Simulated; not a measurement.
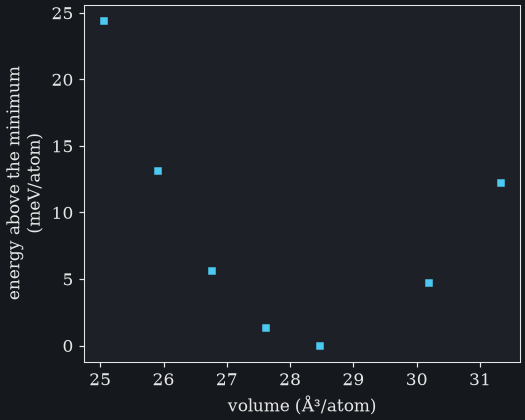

The picture above shows the energy above the minimum against volume for Li₂Ca, space group Fd-3m (No. 227).

Cell as given: a = 6.229 Å, b = 6.229 Å, c = 6.229 Å, α = 60.00°, β = 60.00°, γ = 60.00°; 6 atoms.

How it was computed, with an electronic-structure code: third-order Birch-Murnaghan fit to density functional energies at scaled volumes of the given relaxed cell, shape and atoms relaxed at each volume (as far as symmetry leaves them free); energies count from the fitted minimum; plane waves with PAW datasets, Γ-centred k mesh. Level: r2SCAN, no spin polarisation.

```
       setting     value
   wave cutoff    500 eV
        k mesh     8×8×8
   occupations  Gaussian
smearing width    0.1 eV
```

The point at volume 29.332 Å³/atom is left out of the plot. What does the calculation give there?

| volume (Å³/atom) | energy above the minimum (meV/atom) |
| --- | --- |
| 29.332 | 1.2 |

Wall-clock times with 6 atoms in the input, where recorded: r2SCAN single point (7 runs), 15 to 17 s each; r2SCAN cell relaxation, 68 s. They ran on one thread of Arm Neoverse V1. Each time covers all that its run computed. The hosts were shared, so the times are rough. The program was a development build.
